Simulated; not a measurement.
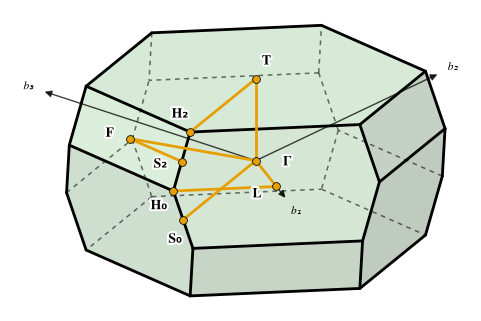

For LiGa, coordinates from a relaxation with DFT r2SCAN, scalar-relativistic, plane waves, PAW: the figure shows the first Brillouin zone with its special points and a band path. Geometry calculated from the standardised cell; symmetry tolerance 0.002 Å.

Labels and path follow the convention of Hinuma et al. (2017), as computed by seekpath; the arrows show the directions of the reciprocal primitive vectors b₁, b₂, b₃.

> Which Bravais lattice has this zone?

A rhombohedral lattice (hR; extended symbol hR1). The zone is a truncated octahedron in its combinatorial type: 14 faces (6 with 4 edges, 8 with 6 edges), 36 edges, 24 vertices.

> In which order does the conventional band path visit the special points?

Γ–T–H₂ | H₀–L–Γ–S₀ | S₂–F–Γ

Run time: the r2SCAN cell relaxation behind this (2 atoms in its input) took 34 s of wall time on 4 threads of Arm Neoverse V1, with a peak memory of 0.6 GiB. The host was shared, so the time is rough. The program was a development build.
